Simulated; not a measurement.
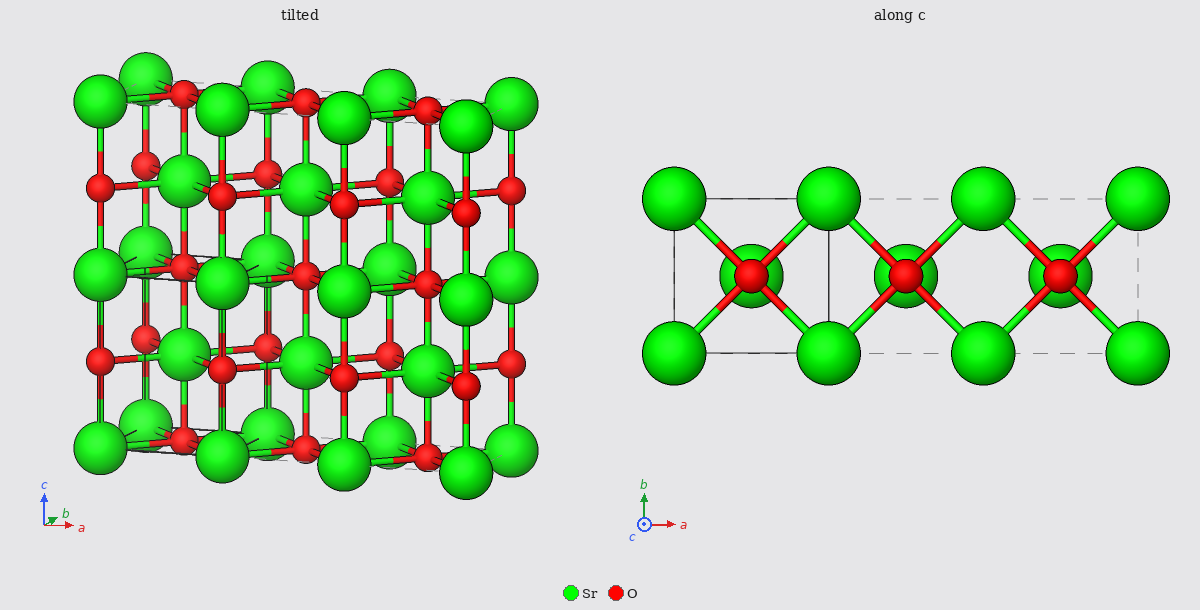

Figure: ball-and-stick view slightly off an axis and along the c axis. A 3×1×2 array of cells is drawn; the conventional unit cell has the solid edges. Cell: a = 3.489 Å, b = 3.489 Å, c = 4.728 Å, α = 90.00°, β = 90.00°, γ = 90.00°.

What is this?

- Chemical formula SrO.
- It is body-centred tetragonal, space group I4/mmm (No. 139).
- The cell has 4 atoms, namely 2 Sr, 2 O.
- The neighbours of Sr are six O in an octahedral arrangement at about 2.4 to 2.5 Å. The coordination shell of O holds six Sr in an octahedral arrangement at about 2.4 to 2.5 Å.
- The bonds build a three-dimensional framework.

The cell started as a structure as deposited in the Crystallography Open Database. The cell was then strained or its atoms displaced on purpose. It was the input of a calculation with the program.

At this level of theory the run's own cell isn't at rest (compressed, at 25 GPa), so its distances can differ from those at equilibrium, the more so the softer the solid.

The r2SCAN single point behind this (2 atoms in its input) took 4.1 s on one thread of Arm Neoverse V2, with a peak memory of 0.35 GiB. The host was shared with other jobs. The program was a development build.
